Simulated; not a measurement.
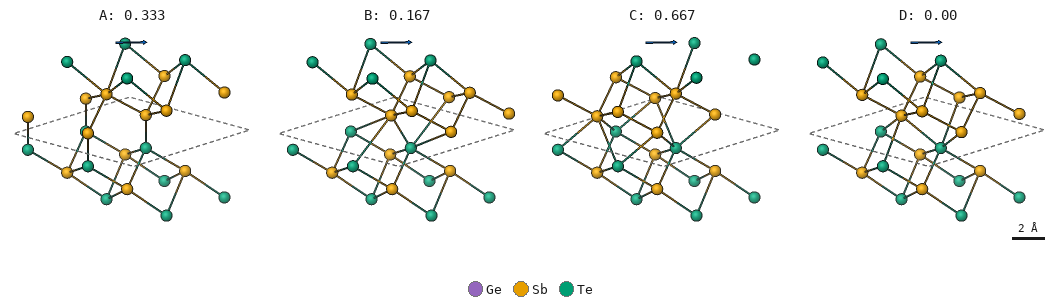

Crystalline GeSb4Te4 (P-3m1): the crystal above a cut along the (0 0 1) plane of the conventional cell (between a plane of Te below and one of Sb above, 2.39 Å apart) is slid rigidly by fractions of an in-plane lattice vector 7.39 Å long (a generalised stacking fault). One cut stands in each cell, which starts 17.0 Å high; nothing is relaxed, and the dashed outline marks the cut, the arrow on top the direction of slip. The picture is a ball-and-stick view of the layers on both sides of the cut, seen obliquely from above.

The calculation used an electronic-structure code, DFT PBEsol, scalar-relativistic, plane waves, PAW. Set-up: plane-wave cutoff 420 eV; k-point mesh 11 × 11 × 3; occupations gaussian; smearing width 0.15 eV; no spin polarisation. Energies (free energies at the smearing named) are counted from the relaxed crystal.

Q: Rank the frames from lowest to highest energy.

A: Lowest first: D (the slip 0.00, 0 mJ/m²), C (the slip 0.667, 253 mJ/m²), B (the slip 0.167, 759 mJ/m²), A (the slip 0.333, 2198 mJ/m²). Over the whole scan: the curve starts and ends at zero, since a full lattice vector restores the crystal. Its highest computed point is 2198 mJ/m² at slip 0.333. The points are too sparse to place its extrema closely. Relaxation across the fault would lower the values.

Run times: 5 of the runs behind this (PBEsol single point; inputs of 9 atoms) took 42 s to 2.6 min of wall time each (median 97 s), on 2 threads of Intel Xeon Platinum 8488C (Sapphire Rapids). Launch command: `dft run input.yaml --threads 2 --pin off --max-ram 5120MiB --backend cpu --events-out ev --progress --plain --runs-dir out`. The hosts were shared, and the program was a development build.
